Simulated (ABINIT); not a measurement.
**Optical-spectrum calculation, with input and output: MgS (part 1 of 2)**

MgS (2 atoms in the cell), computed with Kohn-Sham DFT of a periodic cell, PBE, PseudoDojo NC SR PBE v0.4.1 standard, no spin polarisation (ABINIT 10.8.3).

The structure derives from an entry of the Crystallography Open Database.

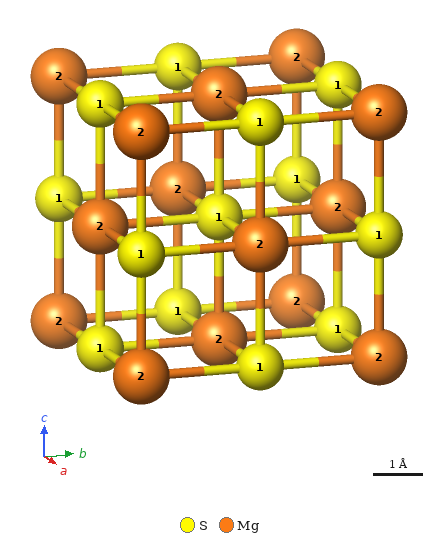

The structure (ball-and-stick view of the cell 4 times as large as that of the calculation, set on its symmetry axes, seen slightly off an axis; atoms are numbered from 1 in the order of the input). An atom can appear more than once, as a periodic image. Near neighbours in the periodic cell (some may lie outside the picture): S has 6 Mg at 2.60 Å; Mg has 6 S at 2.60 Å.

**Input file**
```
# Datasets
ndtset 3

# Pseudopotentials
pp_dirpath "./"
pseudos "S.upf, Mg.upf"

# Structure
acell 6.9528480039 6.9528480039 6.9528480039
rprim
     0.0000000000     0.7071067812     0.7071067812
     0.7071067812     0.0000000000     0.7071067812
     0.7071067812     0.7071067812     0.0000000000
ntypat 2
znucl 16 12
natom 2
typat 1 2
xred
            1/2            1/2            1/2
            0.0            0.0            0.0

# Plane-wave basis
ecut 1088.455450 eV

# k points
ngkpt 6 6 6
nshiftk 4
shiftk
     0.5000000000     0.5000000000     0.5000000000
     0.5000000000     0.0000000000     0.0000000000
     0.0000000000     0.5000000000     0.0000000000
     0.0000000000     0.0000000000     0.5000000000
istwfk *1

# Exchange and correlation
ixc 11

# Bands and occupations
occopt 1

# SCF cycle
nstep 80
diemac 6.0

# Output
iomode 3
prteig 0
prtebands 0

# Dataset 1: ground state
nband1 8
tolvrs1 1.0e-12
prtden1 1
prtwf1 0
kptopt1 1

# Dataset 2: empty bands at fixed density
iscf2 -2
getden2 1
nband2 20
nbdbuf2 4
tolwfr2 1.0e-12
nstep2 120
prtden2 0
kptopt2 1

# Dataset 3: wave functions and velocity matrix elements in the full zone
optdriver3 8
wfk_task3 "wfk_optics_fullbz"
getwfk3 2
nband3 16
kptopt3 1
prtevk3 1
inclvkb3 2
```

**File optic.abi**
```
&FILES
 ddkfile_1 = 'runo_DS3_1_EVK.nc',
 ddkfile_2 = 'runo_DS3_2_EVK.nc',
 ddkfile_3 = 'runo_DS3_3_EVK.nc',
 wfkfile = 'runo_DS3_WFK.nc'
/
&PARAMETERS
 broadening = 0.007350,
 domega = 0.002,
 maxomega = 0.8,
 scissor = 0.036749,
 tolerance = 0.002
/
&COMPUTATIONS
 num_lin_comp = 1,
 lin_comp = 11,
 num_nonlin_comp = 0
/
```

Command:
```bash
abinit run.abi > log 2>&1
optic optic.abi > optic.log 2>&1
```

**What the program printed**
```
.Version 10.8.3 of ABINIT
 DATASET    1 : space group Fm -3 m (#225); Bravais cF (face-center cubic)
================================================================================
 Values of the parameters that define the memory need for DATASET  1.
     intxc =       0    ionmov =       0      iscf =       7    lmnmax =       6
     lnmax =       6     mgfft =      40  mpssoang =       3    mqgrid =    3001
     natom =       2  nloc_mem =       1    nspden =       1   nspinor =       1
    nsppol =       1      nsym =      48    n1xccc =    2501    ntypat =       2
    occopt =       1   xclevel =       2
       mpw =        2882          nfft =       64000          nkpt =          28
================================================================================
================================================================================

 DATASET    2 : space group Fm -3 m (#225); Bravais cF (face-center cubic)
================================================================================
 Values of the parameters that define the memory need for DATASET  2.
     intxc =       0    ionmov =       0      iscf =      -2    lmnmax =       6
     lnmax =       6     mgfft =      40  mpssoang =       3    mqgrid =    3001
     natom =       2  nloc_mem =       1    nspden =       1   nspinor =       1
    nsppol =       1      nsym =      48    n1xccc =    2501    ntypat =       2
    occopt =       1   xclevel =       2
       mpw =        2882          nfft =       64000          nkpt =          28
================================================================================
================================================================================

 DATASET    3 : space group Fm -3 m (#225); Bravais cF (face-center cubic)
================================================================================
 Values of the parameters that define the memory need for DATASET  3.
     intxc =       0    ionmov =       0      iscf =       7    lmnmax =       6
     lnmax =       6     mgfft =      40  mpssoang =       3    mqgrid =    3001
     natom =       2  nloc_mem =       1    nspden =       1   nspinor =       1
    nsppol =       1      nsym =      48    n1xccc =    2501    ntypat =       2
    occopt =       1   xclevel =       2
       mpw =        2882          nfft =       64000          nkpt =          28
================================================================================
================================================================================

--------------------------------------------------------------------------------
------------- Echo of variables that govern the present computation ------------
--------------------------------------------------------------------------------
 -outvars: echo values of preprocessed input variables --------
            acell      6.9528480039E+00  6.9528480039E+00  6.9528480039E+00 Bohr
              amu      3.20660000E+01  2.43050000E+01
           diemac      6.00000000E+00
             ecut      4.00000000E+01 Hartree
           getden1          0
           getden2          1
           getden3          0
           getwfk1          0
           getwfk2          0
           getwfk3          2
             iscf1          7
             iscf2         -2
             iscf3          7
              ixc          11
           jdtset        1    2    3
         kptrlatt        6   -6    6     -6    6    6     -6   -6    6
          kptrlen      5.89968717E+01
            natom           2
            nband1          8
            nband2         20
            nband3         16
           nbdbuf1          0
           nbdbuf2          4
           nbdbuf3          0
           ndtset           3
            ngfft          40      40      40
             nkpt          28
            nstep1         80
            nstep2        120
            nstep3         80
             nsym          48
           ntypat           2
        optdriver1          0
        optdriver2          0
        optdriver3          8
           prtden1          1
           prtden2          0
           prtden3          1
        prtebands           0
           prteig           0
           prtevk1          0
           prtevk2          0
           prtevk3          1
            prtwf1          0
            prtwf2          1
            prtwf3          1
            rprim      0.0000000000E+00  7.0710678120E-01  7.0710678120E-01
                       7.0710678120E-01  0.0000000000E+00  7.0710678120E-01
                       7.0710678120E-01  7.0710678120E-01  0.0000000000E+00
           shiftk      5.00000000E-01  5.00000000E-01  5.00000000E-01
          spgroup         225
           tolvrs1     1.00000000E-12
           tolvrs2     0.00000000E+00
           tolvrs3     0.00000000E+00
           tolwfr1     0.00000000E+00
           tolwfr2     1.00000000E-12
           tolwfr3     0.00000000E+00
            typat      1  2
         wfk_task1          0
         wfk_task2          0
         wfk_task3          7
           xangst      2.6016499983E+00  2.6016499983E+00  2.6016499983E+00
                       0.0000000000E+00  0.0000000000E+00  0.0000000000E+00
            xcart      4.9164059722E+00  4.9164059722E+00  4.9164059722E+00
                       0.0000000000E+00  0.0000000000E+00  0.0000000000E+00
             xred      5.0000000000E-01  5.0000000000E-01  5.0000000000E-01
                       0.0000000000E+00  0.0000000000E+00  0.0000000000E+00
            znucl       16.00000   12.00000

================================================================================

 chkinp: Checking input parameters for consistency, jdtset=   1.

 chkinp: Checking input parameters for consistency, jdtset=   2.

 chkinp: Checking input parameters for consistency, jdtset=   3.

================================================================================
== DATASET  1 ==================================================================

--- !DatasetInfo
iteration_state: {dtset: 1, }
dimensions: {natom: 2, nkpt: 28, mband: 8, nsppol: 1, nspinor: 1, nspden: 1, mpw: 2882, }
cutoff_energies: {ecut:  40.0, pawecutdg:  -1.0, }
electrons: {nelect:   1.60000000E+01, charge:   0.00000000E+00, occopt:   1.00000000E+00, tsmear:   1.00000000E-02, }
meta: {optdriver: 0, ionmov: 0, optcell: 0, iscf: 7, paral_kgb: 0, }
...

 Exchange-correlation functional for the present dataset will be:
  GGA: Perdew-Burke-Ernzerhof functional - ixc=11
  J.P.Perdew, K.Burke, M.Ernzerhof, PRL 77, 3865 (1996)

 Real(R)+Recip(G) space primitive vectors, cartesian coordinates (Bohr,Bohr^-1):
 R(1)=  0.0000000  4.9164060  4.9164060  G(1)= -0.1017003  0.1017003  0.1017003
 R(2)=  4.9164060  0.0000000  4.9164060  G(2)=  0.1017003 -0.1017003  0.1017003
 R(3)=  4.9164060  4.9164060  0.0000000  G(3)=  0.1017003  0.1017003 -0.1017003
 Unit cell volume ucvol=  2.3766937E+02 bohr^3
 Angles (23,13,12)=  6.00000000E+01  6.00000000E+01  6.00000000E+01 degrees

 getcut: wavevector=  0.0000  0.0000  0.0000  ngfft=  40  40  40
         ecut(hartree)=     40.000   => boxcut(ratio)=   2.02070

--- Pseudopotential description ------------------------------------------------
- pspini: atom type   1  psp file is ./S.upf
  16.00000   6.00000  171031                  znucl, zion, pspdat
12 -101130 2 -1 1146                          pspcod,pspxc,lmax,lloc,mmax
     nproj     2     2     2

- pspini: atom type   2  psp file is ./Mg.upf
  12.00000  10.00000  171031                  znucl, zion, pspdat
12 -101130 1 -1 1510                          pspcod,pspxc,lmax,lloc,mmax
     nproj     2     2     0

   2.91954374E+02                                ecore*ucvol(ha*bohr**3)
--------------------------------------------------------------------------------

================================================================================

--- !BeginCycle
iteration_state: {dtset: 1, }
solver: {iscf: 7, nstep: 80, nline: 4, wfoptalg: 0, }
tolerances: {tolvrs: 1.00E-12, }
...

     iter   Etot(hartree)      deltaE(h)  residm     vres2
 ETOT  1  -70.464503147814    -7.046E+01 9.152E-01 1.391E+02
 ETOT  2  -70.536041145048    -7.154E-02 1.234E-05 1.863E+01
 ETOT  3  -70.538452697023    -2.412E-03 2.047E-05 1.502E-01
 ETOT  4  -70.538460225140    -7.528E-06 8.078E-08 2.255E-03
 ETOT  5  -70.538460389187    -1.640E-07 9.616E-09 3.463E-04
 ETOT  6  -70.538460473166    -8.398E-08 1.386E-09 3.036E-06
 ETOT  7  -70.538460473408    -2.421E-10 1.850E-12 6.310E-08
 ETOT  8  -70.538460473422    -1.353E-11 8.226E-14 4.122E-10
 ETOT  9  -70.538460473417     4.519E-12 3.676E-16 1.670E-12
 ETOT 10  -70.538460473422    -4.462E-12 3.123E-18 1.206E-14

 At SCF step   10       vres2   =  1.21E-14 < tolvrs=  1.00E-12 =>converged.

 Cartesian components of stress tensor (hartree/bohr^3)
  sigma(1 1)= -3.75912631E-05  sigma(3 2)=  0.00000000E+00
  sigma(2 2)= -3.75912631E-05  sigma(3 1)=  0.00000000E+00
  sigma(3 3)= -3.75912631E-05  sigma(2 1)=  0.00000000E+00
```

The ABINIT run behind this (2 atoms in its input) needed 75 s of wall time on one thread of Arm Neoverse V2. The host was shared, so the time is rough.
